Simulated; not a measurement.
Start from this file.

```yaml
crystal:
  lattice:
    - [3.55880, 0.00000, 0.00000]
    - [0.00000, 3.55880, 0.00000]
    - [0.00000, 0.00000, 4.06602]
  atoms:
    - { symbol: Sn, position: [0.00000, 0.50000, 0.28516] }
    - { symbol: Sn, position: [0.50000, 0.00000, 0.71484] }
    - { symbol: O, position: [0.50000, 0.50000, 0.00000] }
    - { symbol: O, position: [0.00000, 0.00000, 0.00000] }
```

> What would you see if this were drawn?

The stoichiometry is SnO. Space group: P4/nmm (No. 129). Lattice: primitive tetragonal. The cell comprises 2 formula units: 2 Sn, 2 O. Sn is coordinated by four O at 2.12 Å. O bonds to four Sn in a tetrahedral arrangement at 2.12 Å. The contacts within bonding distance build SnO layers parallel to (001).

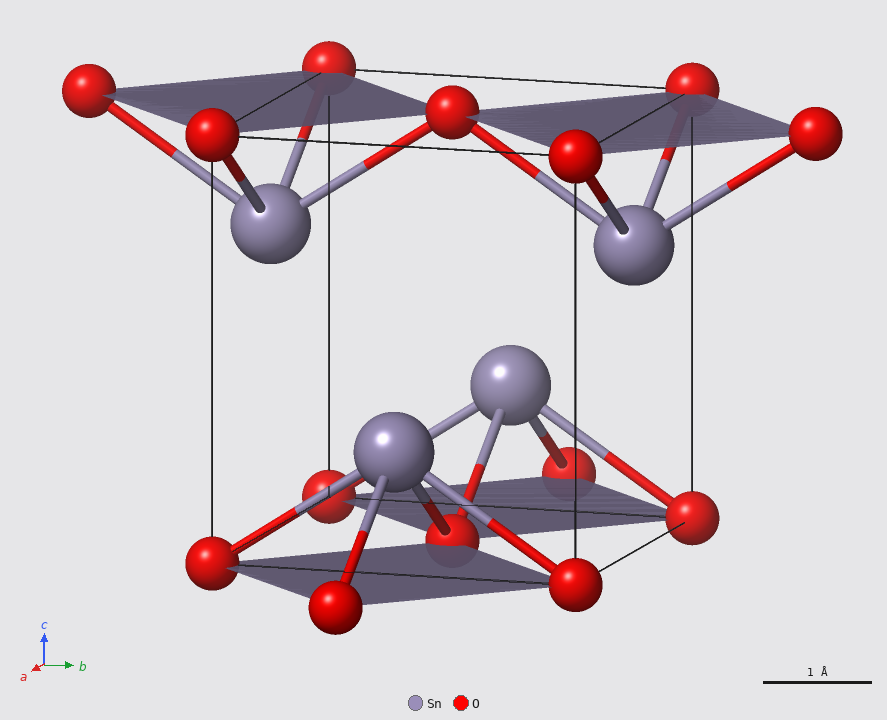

Structure drawing (polyhedral), viewed slightly off an axis. The conventional unit cell is outlined; an atom on or near a face, edge or corner is repeated at each equivalent position. A few atoms beyond the faces are included. Colours: tin purple, oxygen red.

The cell started as a structure listed in the Materials Project. It was relaxed with DFT r2SCAN, scalar-relativistic, plane waves, PAW under a constraint or pressure on the cell, so some stress remains.

At this level of theory the cell isn't at rest (compressed, at 30 GPa), so its distances can differ from those at equilibrium, the more so the softer the solid.

The run behind this (8 atoms in its input) took 2.3 min of wall time on 2 threads of Arm Neoverse V1, with a peak memory of 0.77 GiB. Launch command: `dft run input.yaml --threads 2 --pin off --max-ram 5120MiB --backend cpu --events-out ev --progress --plain --runs-dir out`. The host was shared, and the program was a development build.
